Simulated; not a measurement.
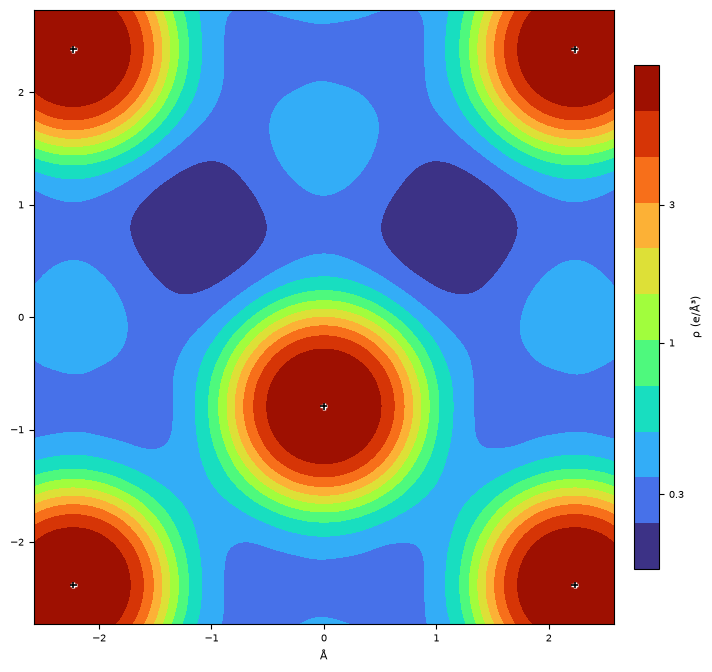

The valence charge density (pseudo) on a plane through atoms (crosses mark nuclei in the plane).

Theory: Kohn-Sham DFT of a periodic cell, LDA, built-in PAW.

Candidates:
A. Bi, a = 4.44 Å, b = 4.44 Å, c = 11.57 Å, α = 90.00°, β = 90.00°, γ = 120.00°. Space group R-3m; not relaxed (largest force 0.3 eV/Å).
B. Ir, a = 2.75 Å, b = 2.75 Å, c = 4.46 Å, α = 90.00°, β = 90.00°, γ = 120.00°. Space group P6₃/mmc; a cell that goes back to a database of computed crystals (as listed there, or changed since), not necessarily the ambient phase; computed pressure about −18 GPa in this cell.
C. Te, a = 4.36 Å, b = 4.36 Å, c = 5.80 Å, α = 90.00°, β = 90.00°, γ = 120.00°. Space group P3₁21; not relaxed (largest force 0.4 eV/Å).

Q: Which candidate gave the map?

A: Candidate B: Ir on the (110) plane of the conventional cell, which holds Ir. Ir–Ir (2.74 Å): the density is about 0.44 e/Å³ at the midpoint.

Run times: 3 timed runs behind this (LDA single point; inputs of 2 to 3 atoms) needed 2.3 to 4.1 s of wall time each, on 1 to 2 threads of Intel Xeon Platinum 8488C (Sapphire Rapids) or Intel Xeon at 2.3 GHz. The hosts were shared, and the program was a development build.
